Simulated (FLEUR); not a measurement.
**Energy of InP along an even scaling of the cell**

System: InP (F-43m, 2 atoms in the cell).
Method: Kohn-Sham DFT of a periodic cell, PBEsol, all-electron, no spin polarisation (FLEUR MaX-R8.1 (later development tree)).

The 5 runs differ only in the geometry, by an even scaling of the cell at fixed fractional positions. The structure derives from an entry of the Crystallography Open Database.

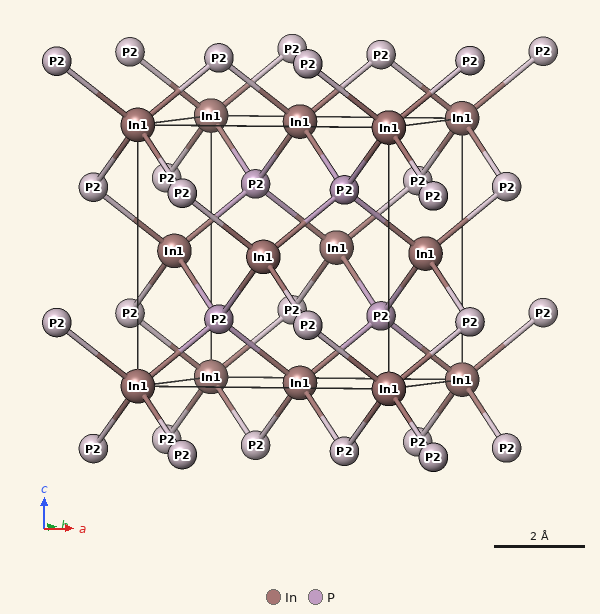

Figure 1. The structure of run 3 (ball-and-stick view of the cell 4 times as large as that of the calculation, set on its symmetry axes, seen at an oblique angle; neighbours outside the cell are drawn fainter; atoms are numbered from 1 in the order of the input).

**Input of run 3**
```
<?xml version="1.0" encoding="UTF-8" standalone="no"?>
<fleurInput fleurInputVersion="0.39">
   <comment>
      InP                                                                                                 
   </comment>
   <calculationSetup>
      <cutoffs Kmax="5.0" Gmax="15.5" GmaxXC="15.5" numbands="0"/>
      <scfLoop itmax="60" minDistance="0.00001" maxIterBroyd="15" imix="Anderson" alpha="0.05" precondParam="0.0" spinf="2.0" sdNocoIR="T"/>
      <coreElectrons ctail="T" frcor="F" kcrel="0" coretail_lmax="0"/>
      <xcFunctional name="PBEs" relativisticCorrections="F"/>
      <magnetism jspins="1"/>
      <soc l_soc="F" theta="0.0" phi="0.0" spav="F"/>
      <expertModes spex="0" secvar="F"/>
      <geometryOptimization l_f="F" forcealpha="1.0" forcemix="BFGS" epsdisp="0.00001" epsforce="0.00001"/>
      <ldaU l_linMix="F" mixParam="0.05" spinf="1.0"/>
   </calculationSetup>
   <cell>
      <bzIntegration valenceElectrons="32.0" mode="hist" fermiSmearingEnergy="0.00183747">
         <kPointListSelection listName="default-1"/>
         <!-- k-points included here -->
         <xi:include xmlns:xi="http://www.w3.org/2001/XInclude" href="kpts.xml"> </xi:include>
      </bzIntegration>
      <!-- symmetry operations included here -->
      <xi:include xmlns:xi="http://www.w3.org/2001/XInclude" href="sym.xml"> </xi:include>
      <bulkLattice scale="1.0000000000">
         <bravaisMatrix>
            <row-1>    0.0000000000000000     5.5378424081402997     5.5378424081402997</row-1>
            <row-2>    5.5378424081402997     0.0000000000000000     5.5378424081402997</row-2>
            <row-3>    5.5378424081402997     5.5378424081402997     0.0000000000000000</row-3>
         </bravaisMatrix>
      </bulkLattice>
   </cell>
   <atomSpecies>
      <species name="Indium (In)" element="In" atomicNumber="49">
         <mtSphere radius="2.35" gridPoints="801" logIncrement="0.016"/>
         <atomicCutoffs lmax="10" lnonsphr="8"/>
         <electronConfig flipSpins="F">
            <coreConfig>(1s1/2) (2s1/2) (2p1/2) (2p3/2) (3s1/2) (3p1/2) (3p3/2) (3d3/2) (3d5/2)</coreConfig>
            <valenceConfig>(4s1/2) (4p1/2) (4p3/2) (5s1/2) (4d3/2) (4d5/2) (5p1/2) (5p3/2)</valenceConfig>
            <stateOccupation state="(5p1/2)" spinUp="0.166667" spinDown="0.166667"/>
            <stateOccupation state="(5p3/2)" spinUp="0.333333" spinDown="0.333333"/>
         </electronConfig>
         <energyParameters s="5" p="5" d="4" f="4"/>
         <lo type="SCLO" l="0" n="4" eDeriv="0"/>
         <lo type="SCLO" l="1" n="4" eDeriv="0"/>
         <lo type="SCLO" l="1" n="4" eDeriv="1"/>
         <lo type="SCLO" l="2" n="4" eDeriv="2"/>
         <lo type="SCLO" l="3" n="4" eDeriv="2"/>
      </species>
      <species name="Phosphorous (P)" element="P" atomicNumber="15">
         <mtSphere radius="1.96" gridPoints="669" logIncrement="0.017"/>
         <atomicCutoffs lmax="8" lnonsphr="6"/>
         <electronConfig flipSpins="F">
            <coreConfig>(1s1/2) (2s1/2)</coreConfig>
            <valenceConfig>(2p1/2) (2p3/2) (3s1/2) (3p1/2) (3p3/2)</valenceConfig>
            <stateOccupation state="(3p1/2)" spinUp="0.500000" spinDown="0.500000"/>
            <stateOccupation state="(3p3/2)" spinUp="1.000000" spinDown="1.000000"/>
         </electronConfig>
         <energyParameters s="3" p="3" d="3" f="4"/>
         <lo type="SCLO" l="1" n="2" eDeriv="0"/>
         <lo type="SCLO" l="0" n="3" eDeriv="2"/>
         <lo type="SCLO" l="2" n="3" eDeriv="2"/>
         <lo type="SCLO" l="3" n="4" eDeriv="2"/>
      </species>
   </atomSpecies>
   <atomGroups>
      <atomGroup species="Indium (In)">
         <relPos label="                   1">.0000000000 .0000000000 .0000000000</relPos>
         <force calculate="T" relaxXYZ="TTT"/>
      </atomGroup>
      <atomGroup species="Phosphorous (P)">
         <relPos label="                   2">-1.000/4.000 -1.000/4.000 -1.000/4.000</relPos>
         <force calculate="T" relaxXYZ="TTT"/>
      </atomGroup>
   </atomGroups>
   <output dos="F" band="F" slice="F">
      <checks vchk="F" cdinf="F"/>
      <bandDOS minEnergy="-.5*Htr" maxEnergy="0.5*Htr" sigma="0.015" storeEVData="T"/>
      <vacuumDOS vacdos="F" integ="F" star="F" nstars="0" locx1="0.0" locy1="0.0" locx2="0.0" locy2="0.0" nstm="0" tworkf="0.0"/>
      <unfoldingBand unfoldBand="F" supercellX="1" supercellY="1" supercellZ="1"/>
      <plotting iplot="0" polar="F">
         <plot TwoD="T" vec1="  1.0  0.0  0.0" vec2="  0.0  1.0  0.0" vec3="  0.0  0.0  1.0" zero="  0.0  0.0  0.0" file="plot"/>
      </plotting>
      <chargeDensitySlicing numkpt="0" minEigenval="0.0" maxEigenval="0.0" nnne="0" pallst="F"/>
      <specialOutput eonly="F"/>
      <moessbauerParams electricFieldGradient="T" isomerShift="T" coreHyperfine="T" valenceHyperfine="T"/>
      <magneticCircularDichroism mcd="F" energyLo="-10.0" energyUp="0.0"/>
   </output>
  <!-- We include the file relax.xml here to enable relaxations (see documentation) -->
  <xi:include xmlns:xi="http://www.w3.org/2001/XInclude" href="relax.xml"> <xi:fallback/> </xi:include>
</fleurInput>
```

Command:
```bash
inpgen -f crystal.txt -profile fastHighL; fleur_MPI
```

Lattice vectors (Å) and fractional positions of run 3:
```
   0.000000    2.930500    2.930500
   2.930500    0.000000    2.930500
   2.930500    2.930500    0.000000
In  0.000000  0.000000  0.000000
P   0.750000  0.750000  0.750000
```

Run 2 has the same physical settings and fractional positions; its lattice vectors (Å) are:
```
   0.000000    2.890894    2.890894
   2.890894    0.000000    2.890894
   2.890894    2.890894    0.000000
```

**Results, with one run withheld**

```tsv
run	volume per atom (Å³)	free energy per atom, from the lowest run given (meV)	gap on the mesh (eV)
1	23.657	27.86	0.94
2	24.160	?	?
3	25.167	0.00	0.61
4	26.173	4.28	0.40
5	26.677	11.87	0.30
```

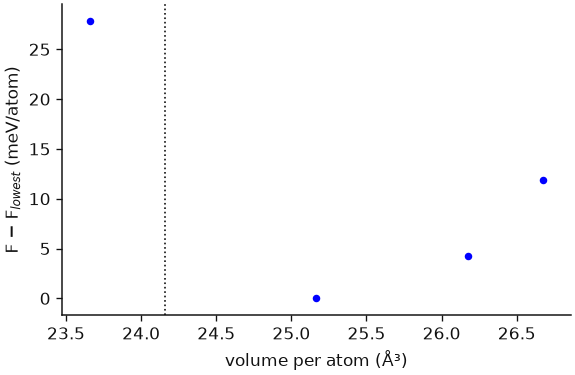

Figure 2. Free energy per atom of the runs given; the dotted line marks run 2.

What should run 2 give?

A quadratic polynomial in V^(−2/3) (the Birch–Murnaghan form), fitted to the 4 runs given, misses them by at most 0.06 meV per atom. With x = V^(−2/3) − 0.11581 Å⁻², it reads F = −0.42716 + 158.75 x + 8.94e+05 x² (meV per atom). At run 2 it gives 13.41 meV per atom, and the run itself gives 13.29. The fit has its minimum at 25.403 Å³ per atom, where V d²F/dV² gives 67.1 GPa: the bulk modulus at this level, since symmetry fixes the shape and the positions. The gap on the mesh goes, without turning, from 0.94 eV in run 1 to 0.30 eV in run 5; run 2 has 0.83 eV. These are gaps of this functional on this mesh, which can miss the band edges; they aren't the measured gap.

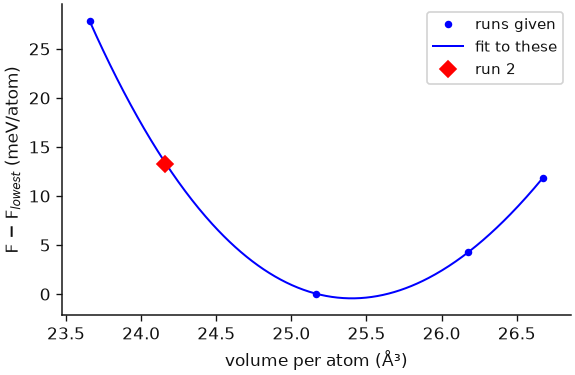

Figure 3. The fit and the withheld run.

**Output (run 2)**
```
Welcome to FLEUR        (www.flapw.de)
      MaX-Release 8.1          (www.max-centre.eu)

 ========== k-point set info ==========
 Selected k-point list: default-1
 k-point list type: mesh
 8 x 8 x 8
 Number of k points: 29

 ------------Calculation Setup---------------------------
 Number of MPI-tasks      :            1
 Number of PE/node        :            1
 Number of OMP-threads    :            1
 Most efficient MPI parallelization for:
           1          29
 Additional eigenvalue parallelization possible
 Number of basis functions:          771
 Approximate size of matrices (H+S) per k-point:         0.018 GB
 --------------------------------------------------------

 Iteration:     1   Distance:       7.71171838 me/bohr^3

 Iteration:     2   Distance:       7.01900962 me/bohr^3

 Iteration:     3   Distance:       3.45989674 me/bohr^3

 Iteration:     4   Distance:       0.98041255 me/bohr^3

 Iteration:     5   Distance:       0.71712732 me/bohr^3

 Iteration:     6   Distance:       0.20444953 me/bohr^3

 Iteration:     7   Distance:       0.10338275 me/bohr^3

 Iteration:     8   Distance:       0.02288845 me/bohr^3

 Iteration:     9   Distance:       0.00195278 me/bohr^3

 Iteration:    10   Distance:       0.00135978 me/bohr^3

 Iteration:    11   Distance:       0.00029298 me/bohr^3

 Iteration:    12   Distance:       0.00007655 me/bohr^3

 Iteration:    13   Distance:       0.00004394 me/bohr^3

 Iteration:    14   Distance:       0.00000429 me/bohr^3

 ********************************************************************
 Run finished successfully
 Stop message:
   all done
 ********************************************************************
```

Run times: 5 timed runs behind this (PBEsol equation of state; inputs of 2 atoms) needed 3 to 4.1 min of wall time each (median 3.6 min), on one thread of Arm Neoverse V1. The hosts were shared, so the times are rough.
